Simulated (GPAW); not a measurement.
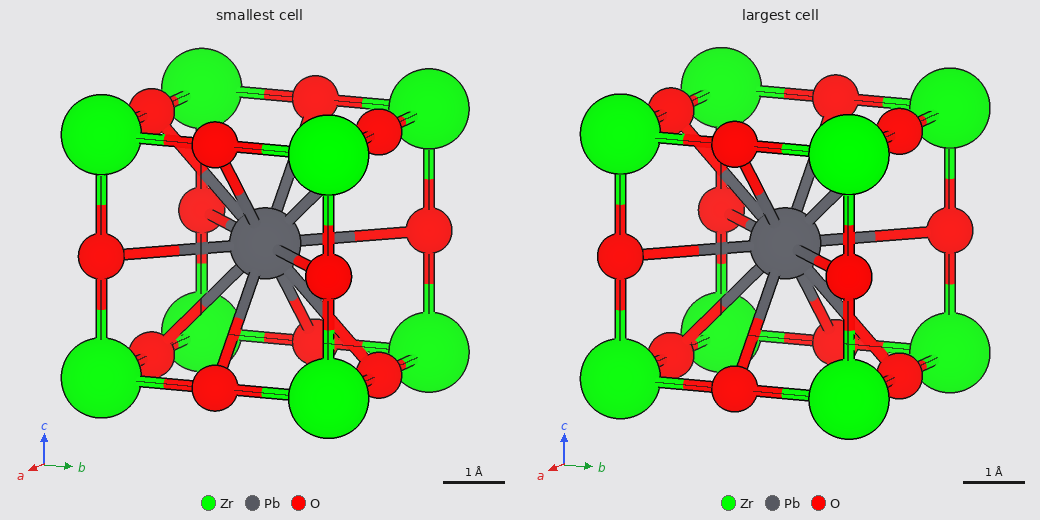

ZrPbO₃, cubic perovskite, space group Pm-3m (No. 221), relaxed (cell and atoms, zero pressure) with five choices of dispersion term on top of PBEsol; the smallest and the largest of the relaxed conventional cells are drawn to one scale (sticks follow a distance rule). The start was a structure listed in the Materials Project.

Alike in all runs: GPAW 26.7.0; functional PBEsol; potentials PAW data sets generated in the run's folder for this functional; cutoff 800 eV; k mesh 6 × 6 × 6 on the run's cell of 5 atoms; occupations fermi-dirac, width 0.05 eV; no spin polarisation; no spin-orbit coupling.

| level | volume (Å³/atom) | a (Å) | gap (eV) |
| --- | --- | --- | --- |
| D4 | ? | ? | ? |
| D3 | 14.03 | 4.124 | 2.32 |
| none | 14.11 | 4.132 | 2.32 |
| D3(BJ) | 13.88 | 4.109 | 2.32 |
| D3(BJ)-ATM | 13.91 | 4.112 | 2.32 |

Question: What does D4 give?

Answer: Volume 13.98 Å³/atom; a 4.119 Å; gap 2.32 eV. That is between D3(BJ)-ATM and D3 in volume.

Question: Order the levels by the relaxed volume, smallest first.

Answer: D3(BJ) (13.88 Å³/atom), D3(BJ)-ATM (13.91 Å³/atom), D4 (13.98 Å³/atom), D3 (14.03 Å³/atom), none (14.11 Å³/atom). Rows within a few tenths of a per cent can't be told apart.

Gaps are the least found among the computed k-points, which can miss the band edges.

Caveat: the grids may change between steps; spin-orbit coupling is left out, which shifts the gaps of compounds of heavy elements; semilocal functionals give gaps below the measured ones.

Time and hardware: 5 timed runs behind this (inputs of 5 atoms) needed 3.6 to 4.5 min of wall time each (median 3.7 min), on one thread of Arm Neoverse V1. Of these: PBEsol+D3(BJ) cell relaxation, 3.6 min; PBEsol cell relaxation, 3.7 min; PBEsol+D3 cell relaxation, 3.7 min; PBEsol+D4 cell relaxation, 4.5 min. The times give a sense of scale, and aren't a controlled comparison. The hosts were shared with other jobs.
